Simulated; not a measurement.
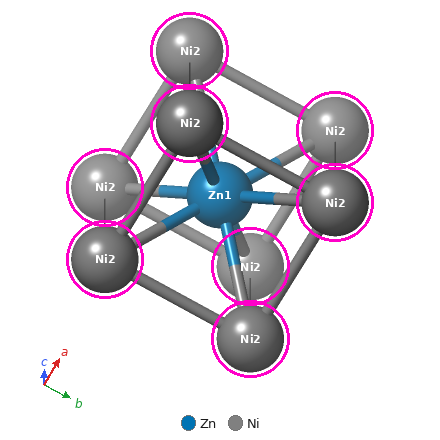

The system is ZnNi (P4/mmm, No. 123; 2 atoms in the cell); the picture shows the reference structure. Atom Ni2 is moved over a plane while all other atoms and the cell stay fixed (its periodic images move with it) (x along [1 0 0], y along [0 1 0], z along [0 0 1] of the conventional cell). The first coordinate is: shift of Ni2 along the Cartesian direction [1 1 0]; the second: shift of Ni2 along z. The scan uses a 5 × 5 grid; 8 points were computed and 13 follow by symmetry. At 4 points there is no value. Points are written as (first, second). All energies are given in eV per cell relative to the lowest grid point. The runs have no spin polarisation; a magnetic state may lie lower. All numbers below come from DFT PBE, scalar-relativistic, plane waves, PAW. Settings: cutoff 420 eV, k-mesh 22×22×18 in the order of the run's cell vectors, gaussian smearing 0.15 eV, no spin polarisation.

Its coordinates:

```yaml
crystal:
  lattice:
    - [2.71344, 0.00000, 0.00000]
    - [0.00000, 2.71344, 0.00000]
    - [0.00000, 0.00000, 3.27958]
  atoms:
    - { symbol: Zn, position: [0.50000, 0.50000, 0.50000] }
    - { symbol: Ni, position: [0.00000, 0.00000, 0.00000] }
```

Range: shift of Ni2 along the Cartesian direction [1 1 0] from −0.450 to 0.450 Å; shift of Ni2 along z from −0.450 to 0.450 Å.

**What landscape does the calculation give?**

The lowest grid point is at (0.000 Å, 0.000 Å). It is the only kind of minimum in the scanned range. The highest grid point, (−0.450 Å, −0.450 Å), lies 1.96 eV above the lowest. Fitted over the points near the minimum, the curvatures are about 4.8 and 6.9 eV/Å² along the soft and the stiff direction.

```
second ↓, first →  −0.450  −0.225  0.000  0.225  0.450
            0.450    1.96    1.00   0.72   1.00   1.96
            0.225    0.90       –   0.18      –   0.90
            0.000    0.56    0.13   0.00   0.13   0.56
           −0.225    0.90       –   0.18      –   0.90
           −0.450    1.96    1.00   0.72   1.00   1.96
```

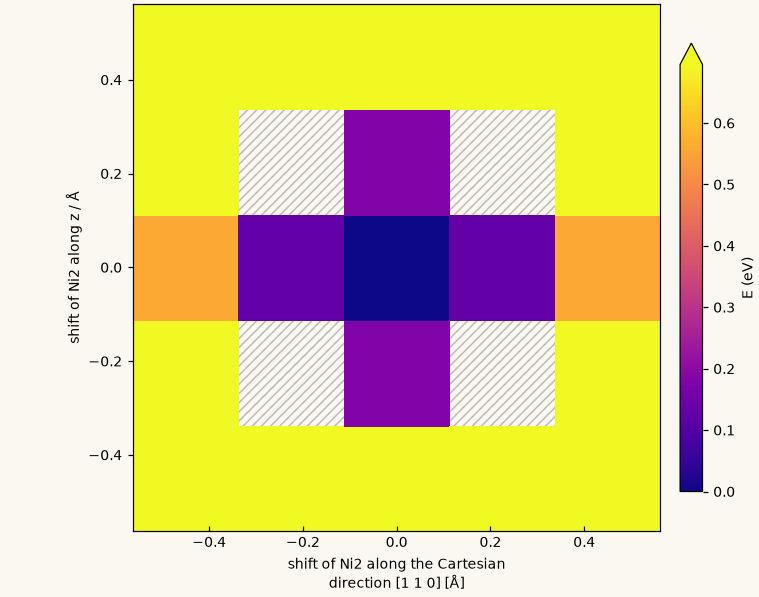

The picture shows one coloured cell a grid point, one colour for all values above the top of the scale, hatched blanks where no value was computed.
